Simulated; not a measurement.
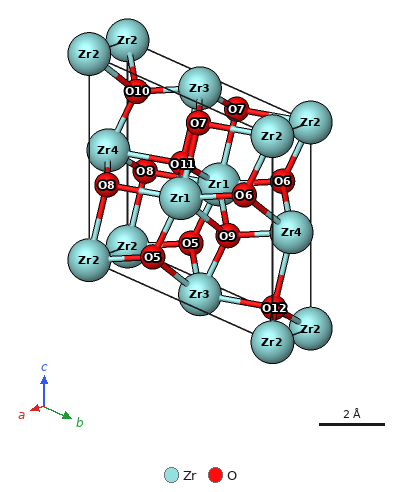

Figure 1. The structure as given in the input (ball-and-stick view of the cell of the calculation, seen slightly off an axis; atoms are numbered from 1 in the order of the input). An atom can appear more than once, as a periodic image.

## Single-point calculation, with input and output: ZrO2

- system: ZrO2 (P4₂/nmc, 12 atoms in the cell)
- method: DFT, PBE, plane waves, PAW, Ueff = 6 eV on Zr d, no spin polarisation

The structure derives from an entry of the Crystallography Open Database. Figures and captions count atoms from 1; the log counts them from 0 in places.

Input
```yaml
crystal:
  lattice:
    - [-3.6210708598, 0.0, 0.0]
    - [0.0, 3.6210708598, 5.2824584839]
    - [0.0, 3.6210708598, -5.2824584839]
  atoms:
    - { symbol: Zr, position: [1.0, 0.5, 0.5] }
    - { symbol: Zr, position: [1.0, 0.0, 0.0] }
    - { symbol: Zr, position: [0.5, 0.5, 0.0] }
    - { symbol: Zr, position: [0.5, 0.0, 0.5] }
    - { symbol: O, position: [0.0, 0.3463940657, 0.1536059343] }
    - { symbol: O, position: [0.0, 0.8463940657, 0.6536059343] }
    - { symbol: O, position: [1.0, 0.5963940657, 0.9036059343] }
    - { symbol: O, position: [1.0, 0.0963940657, 0.4036059343] }
    - { symbol: O, position: [0.5, 0.6536059343, 0.3463940657] }
    - { symbol: O, position: [0.5, 0.1536059343, 0.8463940657] }
    - { symbol: O, position: [0.5, 0.4036059343, 0.5963940657] }
    - { symbol: O, position: [0.5, 0.9036059343, 0.0963940657] }
basis:
  ecutwfc: 420
  xc_grid: 3
kpoints:
  mp_grid: { grid: [6, 4, 4] }
hamiltonian:
  xc: pbe
  hubbard: { sites: [{ species: Zr, l: d, u_eff: 6.0 }], double_counting: amf }
scf:
  occupations: { method: gaussian, width: 0.05 }
output:
  forces: true
  eigenvalues: true
  stress: true
```

Run on 2 threads of Arm Neoverse V2, 24 GiB of memory available, shared host.

Command:
```bash
dft run input.yaml --threads 2 --pin off --max-ram 5120MiB --backend cpu --events-out ev --progress --plain --runs-dir out
```

What the program printed
```
Zr: projections on atomic orbitals take those of the free atom [Ar 3d10] 4s2 4p6 4d2 5s2, of charge +0.00 (hamiltonian.pseudopotentials.projection_atoms); the dataset's partial waves leave at most 4.4e-6 of an orbital's norm unspanned inside its sphere
O: projections on atomic orbitals take those of the free atom [He] 2s2 2p4, of charge +0.00 (hamiltonian.pseudopotentials.projection_atoms); the dataset's partial waves leave at most 1.9e-8 of an orbital's norm unspanned inside its sphere
Engine: dft, aarch64-unknown-linux-gnu
Pseudopotentials: kind: paw
Pseudopotential: Zr, paw, valence charge 12, recommended cutoff 420 eV (normal), Zr.paw
Pseudopotential: O, paw, valence charge 6, recommended cutoff 420 eV (normal), O.paw
Functional definition: PBE
  parameter kappa = 0.804
  parameter beta = 0.06672455060314922
  exchange = pbe_x(kappa = kappa, mu = beta*pi^2/3)
  correlation = pbe_c(beta = beta)
Crystal: 12 atoms, lattice volume = 138.529 Å³
Basis set: ecut = 420 eV, 2693 PW (Γ), exchange–correlation on 75×135×135 points (27 copies of the dense FFT grid, shifted against one another)
Bands: 60, of which v1, the nominal top of the filled ones, is band 48 counted from 1 (47 counted from 0)
Symmetry: 16 space group operations
Space group: P42/nmc (ITA 137), of the structure as read, at distance tolerance 5.2e-5 Å
k-points: 28 of 96
Non-local potential: Zr, projectors of the file, l = 0: 3, l = 1: 2, l = 2: 2, l = 3: 2
Non-local potential: O, projectors of the file, l = 0: 2, l = 1: 2, l = 2: 1
PAW form: soft (Blöchl's): semilocal exchange-correlation on the pseudo side does not see the compensation charge
PAW one-centre angular grid: Zr, 590 points (default); XC on 64 Gauss nodes
PAW one-centre angular grid: O, 110 points (default); XC on 64 Gauss nodes
Initial density: superposition of atomic densities (chi_scale 0.1, normalization cell, long waves of neutral atoms under a Hubbard term (reshape's long-wave potential 0.00 eV rms, cloud 2.41 Å wide))
Initial wavefunctions: pseudopotential atomic-orbital guess
Functional: x = pbe(κ = 0.804, μ = 0.2195149727645171), c = pbe(β = 0.06672455060314922)
SCF iter   1: F=—  HF=-21296.126161 eV  |F-HF|=—  |Δ(HF+E_count)|=         —  Δρ=5.71e-2  dr2=4.16e0  ethr=3.10e-3  ⟨swp⟩=5.5  Hψ=6373  notcnv=0
preconditioner: auto → Resta (q_TF=auto, 2.567 Å⁻¹)  ε∞=4.1  [insulator: Δε(μ)=4.196 eV  Ē_g=16.791 eV  σ=0.050 eV  W_gap=1.00  n_scr=36 (ndim 8)  ℏωp=29.6 eV  f_vac=0.000  D(μ)=0.00/eV (n_scr^D=0)  ε∞_Penn≈4.1]
SCF iter   2: F=—  HF=-21295.875101 eV  |F-HF|=—  |Δ(HF+E_count)|=   2.51e-1  Δρ=3.45e-2  dr2=1.08e0  ethr=3.10e-3  ⟨swp⟩=2.0  Hψ=2822  notcnv=0  defer=118
SCF iter   3: F=—  HF=-21296.000451 eV  |F-HF|=—  |Δ(HF+E_count)|=   1.25e-1  Δρ=1.55e-2  dr2=4.04e-1  ethr=1.13e-3  ⟨swp⟩=2.1  Hψ=2459  notcnv=0  defer=118
SCF iter   4: F=—  HF=-21295.986997 eV  |F-HF|=—  |Δ(HF+E_count)|=   1.35e-2  Δρ=3.65e-3  dr2=1.73e-2  ethr=4.21e-4  ⟨swp⟩=2.0  Hψ=2676  notcnv=0  defer=118
SCF iter   5: F=—  HF=-21295.998890 eV  |F-HF|=—  |Δ(HF+E_count)|=   1.19e-2  Δρ=7.29e-4  dr2=7.78e-4  ethr=1.80e-5  ⟨swp⟩=2.0  Hψ=2443  notcnv=0  defer=118
SCF iter   6: F=—  HF=-21295.999889 eV  |F-HF|=—  |Δ(HF+E_count)|=   9.99e-4  Δρ=1.64e-4  dr2=3.40e-5  ethr=8.11e-7  ⟨swp⟩=2.3  Hψ=2588  notcnv=0  defer=118
SCF iter   7: F=—  HF=-21295.999925 eV  |F-HF|=—  |Δ(HF+E_count)|=   3.62e-5  Δρ=8.09e-5  dr2=7.59e-6  ethr=3.54e-8  ⟨swp⟩=2.0  Hψ=2544  notcnv=0  defer=118
SCF iter   8: F=—  HF=-21295.999925 eV  |F-HF|=—  |Δ(HF+E_count)|=   2.13e-7  Δρ=3.50e-5  dr2=1.34e-6  ethr=7.91e-9  ⟨swp⟩=2.0  Hψ=2458  notcnv=0  defer=118
SCF iter   9: F=—  HF=-21295.999926 eV  |F-HF|=—  |Δ(HF+E_count)|=   5.06e-7  Δρ=1.03e-5  dr2=1.12e-7  ethr=1.39e-9  ⟨swp⟩=2.0  Hψ=2231  notcnv=0  defer=118
SCF iter  10: F=-21295.999926 eV  HF=-21295.999926 eV  |F-HF|=1.63e-9  |Δ(HF+E_count)|=   8.78e-8  Δρ=1.46e-6  dr2=2.31e-9  ethr=1.04e-10  ⟨swp⟩=11.5  Hψ=6857  notcnv=0
SCF 1 converged in 10 iterations: F = -21295.999926 eV  dr2 = 2.31e-9
  greatest PAW one-centre occupation: 0.995 electrons in one spin orbital (limit 2), on the Zr atom at site 3 (counted from 0), in its partial waves of l = 0
```

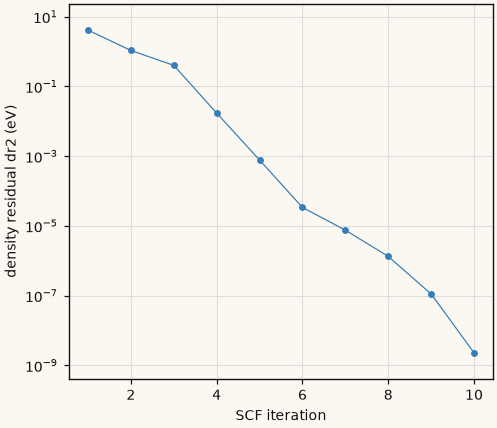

Figure 2. Convergence of the self-consistent field: density residual dr2 against the SCF iteration. The residual falls at every step.

```
SCF converged after 10 iterations
Free energy (F): -21295.999926 eV
Harris-Foulkes:  -21295.999926 eV  (|F-HF|=1.63e-9)
Internal energy: -21295.999926 eV  (E = F + TS)
E sigma→0 (E₀):  -21295.999926 eV
Fermi energy:    12.938005 eV
--- Per-component energies (eV) ---
  E_band       = -324.723001
  E_kinetic    = 2745.245005
  E_local      = -4786.148358  (includes V_loc(G=0)·N_el)
  E_nonlocal   = 686.270275
  E_hartree    = 1579.653231
  E_xc         = -1245.929369
  E_vxc        = -1528.654501  (∫ρ·V_xc dr)
  E_hubbard    = -0.376559  (on-site DFT+U / exact-exchange correction)
  E_vhub       = -0.753117  (the Hubbard potential's part of the band-sum identity)
  E_paw        = -13075.514789  (= ΣΔE_a)
  E_vpaw       = -600.009035  (= ΣTr[D̂ρ^β])
  E_aug_tail   = 0.020093  (compensation charges beyond the density's cutoff)
  E_ewald      = -7199.219455
  E_smearing   = -0.000000  (= −TS)
  E_closure    = -0.000000  (closes the sum)
  Σ components = -21295.999926   (vs F -21295.999926, Δ=0.00e0)
DFT+U double counting: amf (around mean field; hamiltonian.hubbard.double_counting)
--- Forces (eV/Å), atoms counted from 1 ---
  atom   1  Zr     0.00000000    -0.00000000     0.00001981
  atom   2  Zr     0.00000000    -0.00000000     0.00001981
  atom   3  Zr     0.00000000     0.00000000    -0.00001981
  atom   4  Zr     0.00000000     0.00000000    -0.00001981
  atom   5  O      0.00000000     0.00000000     0.10403622
  atom   6  O      0.00000000     0.00000000     0.10403622
  atom   7  O     -0.00000000     0.00000000     0.10400504
  atom   8  O     -0.00000000     0.00000000     0.10400504
  atom   9  O     -0.00000000     0.00000000    -0.10403622
  atom  10  O     -0.00000000     0.00000000    -0.10403622
  atom  11  O      0.00000000     0.00000000    -0.10400504
  atom  12  O      0.00000000     0.00000000    -0.10400504
  max |Σ_I F_I| component: 1.39e-17 eV/Å
--- Stress (GPa, compression-positive) ---
        0.025347       0.000000       0.000000
        0.000000       0.025250       0.000000
        0.000000       0.000000      -0.023902
  P = ⅓ Tr σ = 0.0089 GPa (0.089 kbar)
--- Band table (eV; the first three rows and the last of 28) ---
  k-point 0: bands = ["-36.7103", "-36.6762", "-36.6762", "-36.6627", "-15.2127", "-15.2109", "-15.2109", "-14.7181", "-14.7181", "-14.7095", "-14.7095", "-14.6413", "-14.6361", "-14.6361", "-14.5881", "-14.5881", "-6.6771", "-5.8136", "-5.8136", "-5.5836", "-4.9917", "-4.7407", "-4.7407", "-4.6672", "6.1421", "6.1824", "6.3651", "6.3651", "6.9804", "6.9804", "7.3302", "7.3302", "8.4020", "8.4020", "8.4247", "8.4247", "8.9741", "8.9741", "9.3403", "9.3404", "9.4582", "9.4582", "9.9441", "9.9441", "9.9756", "10.5631", "10.6419", "10.6420", "15.1490", "15.6009", "15.6009", "15.6391", "15.8747", "15.8747", "16.2710", "16.5248", "16.8193", "16.8193", "17.0105", "17.4848"]
  k-point 1: bands = ["-36.7048", "-36.6808", "-36.6740", "-36.6644", "-15.1812", "-15.1685", "-15.1135", "-14.7800", "-14.7784", "-14.7062", "-14.7000", "-14.6836", "-14.6483", "-14.6291", "-14.6283", "-14.5952", "-6.4855", "-5.8374", "-5.7066", "-5.4966", "-5.0765", "-4.8779", "-4.8146", "-4.7494", "6.0982", "6.3045", "6.5007", "6.7919", "6.9216", "6.9913", "7.1875", "7.4575", "7.9926", "8.0944", "8.2066", "8.7410", "8.8148", "9.1398", "9.3815", "9.4105", "9.4803", "9.5563", "9.6984", "9.8526", "10.2585", "10.3355", "10.3956", "10.5863", "15.4067", "15.5663", "15.7461", "15.7723", "15.9242", "16.1383", "16.2298", "16.3824", "16.8809", "17.1658", "17.2794", "17.9619"]
  k-point 2: bands = ["-36.6923", "-36.6923", "-36.6690", "-36.6690", "-15.1124", "-15.1124", "-14.9103", "-14.9103", "-14.8543", "-14.8543", "-14.6773", "-14.6773", "-14.6558", "-14.6558", "-14.6122", "-14.6122", "-6.0760", "-6.0760", "-5.4832", "-5.4832", "-5.0908", "-5.0908", "-4.8800", "-4.8800", "6.4067", "6.4067", "6.6836", "6.6836", "6.8394", "6.8394", "7.6627", "7.6627", "7.7937", "7.7937", "8.0645", "8.0645", "9.1315", "9.1315", "9.4806", "9.4806", "9.5851", "9.5851", "9.9104", "9.9104", "9.9109", "9.9109", "10.4457", "10.4457", "15.7412", "15.7412", "15.7569", "15.7569", "16.1917", "16.1917", "16.1959", "16.1959", "17.2869", "17.2869", "17.9760", "17.9760"]
  k-point 27: bands = ["-36.6762", "-36.6762", "-36.6552", "-36.6552", "-15.2645", "-15.2645", "-15.2109", "-15.2109", "-14.8514", "-14.8514", "-14.7506", "-14.7506", "-14.7095", "-14.7095", "-14.6361", "-14.6361", "-5.8136", "-5.8136", "-5.3232", "-5.3232", "-4.7407", "-4.7407", "-4.7234", "-4.7234", "5.8198", "5.8198", "6.9804", "6.9804", "7.3303", "7.3303", "8.0408", "8.0408", "8.1868", "8.1868", "8.4020", "8.4020", "8.9741", "8.9741", "9.4582", "9.4582", "9.6131", "9.6131", "9.9289", "9.9289", "9.9441", "9.9441", "10.2247", "10.2247", "15.6009", "15.6009", "15.8747", "15.8747", "16.2335", "16.2336", "16.5016", "16.5017", "16.6812", "16.6812", "16.8193", "16.8193"]
Occupation matrices written to [file]
```

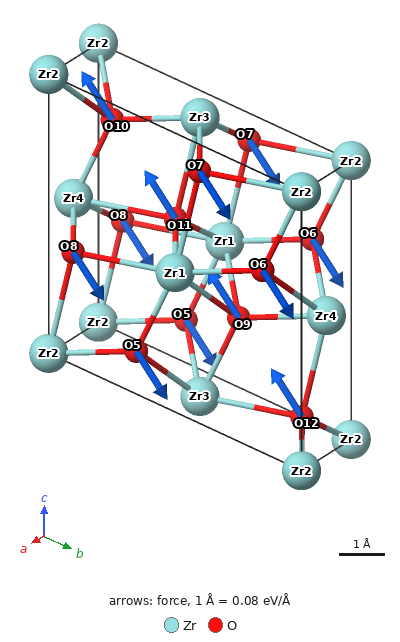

Figure 3. Forces on the atoms as blue arrows (ball-and-stick view of the cell of the calculation, seen slightly off an axis; atoms are numbered from 1 in the order of the input). The largest act on all 8 O atoms (0.10 eV/Å). The geometry is not a stationary point of this energy.

Key numbers

```csv
quantity,value
outcome,converged
space group (tolerance 0.01 Å),P4₂/nmc (137)
electrons treated,96
free energy,−21295.9999 eV
Fermi energy,12.938 eV
gap on the k-point mesh,4.42 eV
pressure,0.01 GPa
largest force (length of the vector),0.104 eV/Å
wall time,8.9 s (CPU time 18 s)
peak memory,0.68 GiB
```

Notes

Settings chosen away from the usual ones: hamiltonian.hubbard set to {"sites": [{"species": "Zr", "l": "d", "u_eff": 6.0}], "double_counting": "amf"}; basis.xc_grid set to 3.
